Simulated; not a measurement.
CaHI (space group P4/nmm, No. 129). Coordinates: the end point of a relaxation with DFT, PAW plane waves, pbe.

```cif
data_structure
_symmetry_space_group_name_H-M 'P4/nmm:1'
_symmetry_Int_Tables_number 129
_cell_length_a 4.0235
_cell_length_b 4.0235
_cell_length_c 9.6864
_cell_angle_alpha 90.000
_cell_angle_beta 90.000
_cell_angle_gamma 90.000
_cell_volume 156.80
loop_
_atom_site_label
_atom_site_type_symbol
_atom_site_symmetry_multiplicity
_atom_site_Wyckoff_symbol
_atom_site_fract_x
_atom_site_fract_y
_atom_site_fract_z
_atom_site_occupancy
Ca1 Ca 2 c 0.00000 0.50000 0.12540 1
H1 H 2 a 0.00000 0.00000 0.00000 1
I1 I 2 c 0.00000 0.50000 0.70920 1
```

Bonds are taken as Ca–H below 2.6 Å and Ca–I below 3.6 Å. The graph is simplified in the usual way: terminal and isolated atoms are pruned, two-connected atoms become edges.

Derive the underlying net.

The result is a trinodal (4,4,8)-connected, two-periodic (layers) net: H is a 4-connected node; I is a 4-connected node; Ca is an 8-connected node, in the ratio 1:1:1. The layers lie parallel to (001).

| node | links | point symbol | coordination sequence |
| --- | --- | --- | --- |
| H | 4 | 4⁶ | 4 20 20 56 36 88 |
| I | 4 | 4⁴·6² | 4 20 21 60 36 88 |
| Ca | 8 | 4¹⁶·6¹² | 8 12 41 28 72 44 |

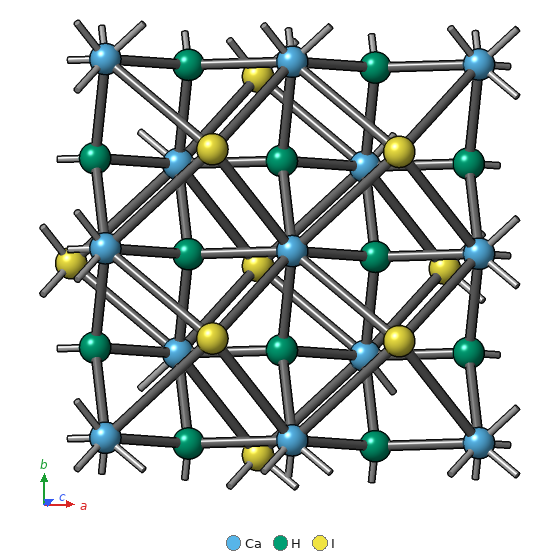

Nodes are coloured by topological kind. One layer is drawn. Edges to nodes outside the piece are drawn as stubs.

Time and hardware: the run behind this (6 atoms in its input) took 61 s (wall time) on 2 threads of Arm Neoverse V1, with a peak memory of 0.49 GiB. Launch command: `dft run input.yaml --threads 2 --pin off --max-ram 2560MiB --backend cpu --events-out ev --progress --plain --runs-dir out`. The host was shared with other jobs. The program was a development build.
